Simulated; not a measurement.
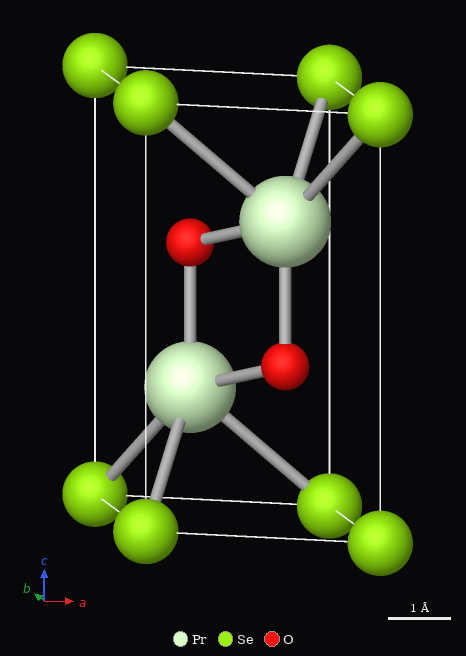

Crystal structure, ball-and-stick style, seen slightly off an axis. The parallelepiped is the conventional unit cell.

The bonds drawn are O–Pr up to 3.00 Å, Pr–Se up to 3.88 Å (cut-off distances).

### What composition does the cell have?

Pr2SeO2. The cell holds 2 Pr, 1 Se, 2 O, counting shared atoms by their share.

### State the lattice type.

Primitive hexagonal lattice; the crystal system is trigonal.

### What space-group symmetry does the structure have?

P-3m1 (No. 164), with Pr on 2d, Se on 1a and O on 2d.

The structure comes from a structure as deposited in the Crystallography Open Database. Earlier steps of the study may have refined or changed the cell and positions. The program was used for an electronic-structure calculation on it.

The run behind this (5 atoms in its input) took 78 s of wall time on 2 threads (processor not recorded). The program was a development build.
